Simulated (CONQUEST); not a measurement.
**Energy of HfPd along an even scaling of the cell**

System: HfPd (Pm-3m, 2 atoms in the cell).
Method: Kohn-Sham DFT of a periodic cell, PBEsol, PseudoDojo NC PBEsol, no spin polarisation (CONQUEST 1.3).

The 7 runs differ only in the geometry, by an even scaling of the cell at fixed fractional positions. The structure derives from a Materials Project entry.

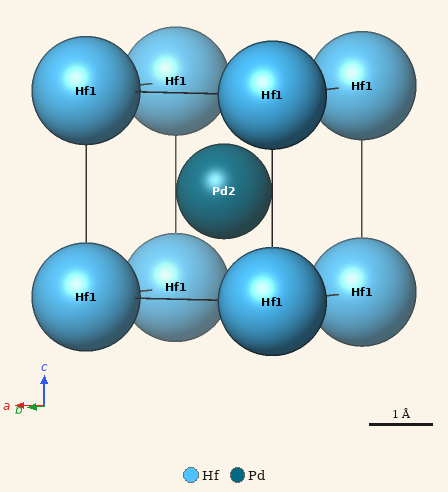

Figure 1. The structure of run 4 (spheres-only view of the cell of the calculation, seen at an oblique angle; atoms are numbered from 1 in the order of the input). An atom can appear more than once, as a periodic image.

## Input of run 4
```
IO.Title HfPd
IO.Coordinates coords.dat
IO.FractionalAtomicCoords T
IO.Iprint 2
IO.Iprint_init 1
General.NumberOfSpecies 2
General.PseudopotentialType hamann
AtomMove.TypeOfRun static
AtomMove.FullStress T
Grid.PointsAlongX 32
Grid.PointsAlongY 32
Grid.PointsAlongZ 32
DM.SolutionMethod diagon
Diag.MPMesh T
Diag.GammaCentred T
Diag.MPMeshX 8
Diag.MPMeshY 8
Diag.MPMeshZ 8
Diag.kT 0.00183747
minE.SCTolerance 1e-6
SC.MaxIters 100
IO.AtomChargeOutput T
%block ChemicalSpeciesLabel
1 178.490 Hf
2 106.420 Pd
%endblock
```

Command:
```bash
OMP_NUM_THREADS=1 Conquest
```

Lattice vectors (Å) and fractional positions of run 4:
```
   3.305584    0.000000    0.000000
   0.000000    3.305584    0.000000
   0.000000    0.000000    3.305584
Hf  0.000000  0.000000  0.000000
Pd  0.500000  0.500000  0.500000
```

Run 5 has the same physical settings and fractional positions; its lattice vectors (Å) are:
```
   3.327476    0.000000    0.000000
   0.000000    3.327476    0.000000
   0.000000    0.000000    3.327476
```

## Results, with one run withheld

```tsv
run	volume per atom (Å³)	free energy per atom, from the lowest run given (meV)	pressure (GPa)
1	16.976	24.69	9.90
2	17.337	7.52	5.14
3	17.699	0.27	1.76
4	18.060	0.00	−1.57
5	18.421	?	?
6	18.782	21.37	−7.38
7	19.143	40.98	−10.00
```

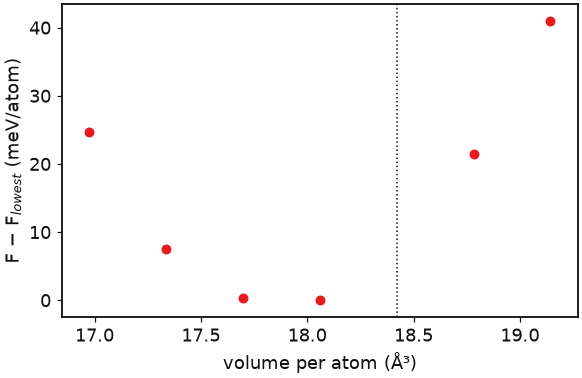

Figure 2. Free energy per atom of the runs given; the dotted line marks run 5.

Fit the runs given and predict run 5.

A cubic polynomial in V^(−2/3) (the Birch–Murnaghan form), fitted to the 6 runs given, misses them by at most 0.34 meV per atom. With x = V^(−2/3) − 0.14574 Å⁻², it reads F = −0.58951 − 1126.3 x + 9.7775e+05 x² + 1.746e+06 x³ (meV per atom). At run 5 it gives 7.55 meV per atom, and the run itself gives 7.42. The slope of the fit gives a pressure −dF/dV of −4.76 GPa there, and the run prints −4.83 GPa. The two needn't agree exactly: the fit is approximate, and the printed stress carries an error of its own. The fit has its minimum at 17.868 Å³ per atom, where V d²F/dV² gives 167 GPa: the bulk modulus at this level, since symmetry fixes the shape and the positions.

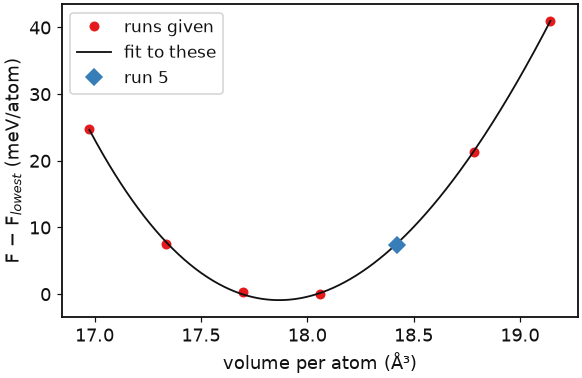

Figure 3. The fit and the withheld run.

## Some lines of the output (run 5)
```
[...]
          DFT Total Energy                 :      -191.795588402073008 Ha
          Free Energy (E-TS)               :      -191.811099126561203 Ha
          DFT Total Energy                 :      -191.810078470529191 Ha
          Free Energy (E-TS)               :      -191.811010194010890 Ha
          DFT Total Energy                 :      -191.810328086346033 Ha
          Free Energy (E-TS)               :      -191.810968471765705 Ha
          DFT Total Energy                 :      -191.810546832607940 Ha
          Free Energy (E-TS)               :      -191.810967315117608 Ha
          DFT Total Energy                 :      -191.810545074897675 Ha
          Free Energy (E-TS)               :      -191.810967836060058 Ha
          DFT Total Energy                 :      -191.810545655579915 Ha
      | Free Energy as E-TS      =      -191.810967836060058 Ha
      |* DFT total energy        =      -191.810545655579915 Ha
    force: Average pressure:     -4.83342882 GPa
```

Notes: Spin–orbit coupling is left out, which matters for Hf. With a small basis of atomic orbitals these values can differ much from converged plane-wave results.

Run times: 7 timed runs behind this (PBEsol equation of state) took 65 to 69 s of wall time each (median 66 s), on one thread of Intel Xeon 6975P-C (Granite Rapids). The hosts were shared with other jobs, which can slow a run.
